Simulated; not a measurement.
System: Ti, space group Fm-3m (No. 225).

Starting cell:
```
CELL_PARAMETERS angstrom
0.00000 2.05515 2.05515
2.05515 0.00000 2.05515
2.05515 2.05515 0.00000
ATOMIC_POSITIONS crystal
Ti 0.00000 0.00000 0.00000
```

Input of one of the runs behind the figure:
```
crystal:
  lattice:
    - [0.0, 2.0755009738, 2.0755009738]
    - [2.0755009738, 0.0, 2.0755009738]
    - [2.0755009738, 2.0755009738, 0.0]
  atoms:
    - { symbol: Ti, position: [0.0, 0.0, 0.0] }
basis:
  ecutwfc: 500
kpoints:
  mp_grid: { grid: [18, 18, 18] }
hamiltonian:
  xc: r2scan
scf:
  occupations: { method: gaussian, width: 0.1 }
output:
  forces: true
  stress: true
  eigenvalues: true
```

Launched with:
```bash
dft run input.yaml --threads 1 --pin off --max-ram 2560MiB --backend cpu --events-out ev --progress --plain --runs-dir out
```

Method: third-order Birch-Murnaghan fit to density functional energies at scaled volumes of the given relaxed cell, shape and atoms relaxed at each volume (as far as symmetry leaves them free); energies count from the fitted minimum; plane waves with PAW datasets, Γ-centred k mesh. Level: r2SCAN, no spin polarisation.

| setting | value |
| --- | --- |
| wave cutoff | 500 eV |
| k mesh | 18×18×18 |
| occupations | Gaussian |
| smearing width | 0.1 eV |

Describe the result: the energy above the minimum and pressure against volume. The volume takes the values 16.319, 16.840, 17.360, 17.881, 18.402 Å³/atom.

A third-order Birch–Murnaghan fit gives V0 = 17.36 Å³/atom, B0 = 112 GPa and B′ = 3.3. The energy above the minimum is 23.8 meV/atom at volume 16.319 Å³/atom and 20.0 meV/atom at 18.402 Å³/atom; the lowest computed point is at volume 17.360 Å³/atom (0.0 meV/atom), and no other minimum shows among the points. The pressure falls from 7.64 GPa at volume 16.319 Å³/atom to −5.89 GPa at 18.402 Å³/atom, and changes sign near 17.36 Å³/atom. The solid is metallic at every point.

```
volume (Å³/atom)  energy above the minimum (meV/atom)  pressure (GPa)
          16.319                                 23.8            7.64
          16.840                                  5.7            3.59
          17.360                                  0.0            0.02
          17.881                                  5.2           -3.12
          18.402                                 20.0           -5.89
```

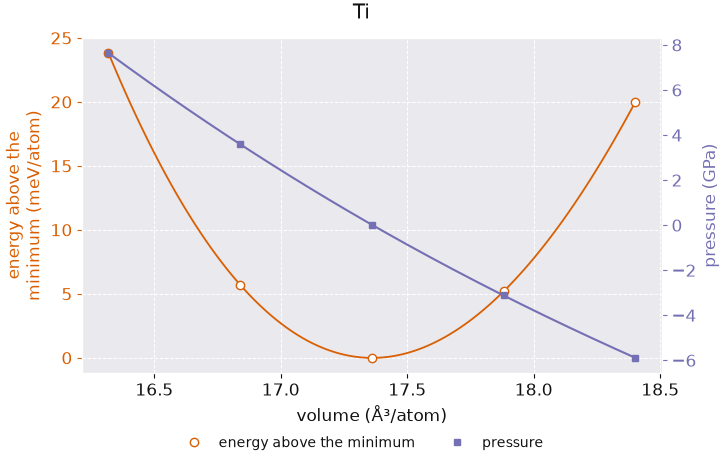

Wall-clock times, where recorded: r2SCAN single point (4 runs), 5.1 to 6.1 s each; r2SCAN cell relaxation, 28 s. They ran on one thread of Intel Xeon Platinum 8259CL (Skylake/Cascade Lake). Each time covers all that its run computed. The hosts were shared, and the program was a development build.
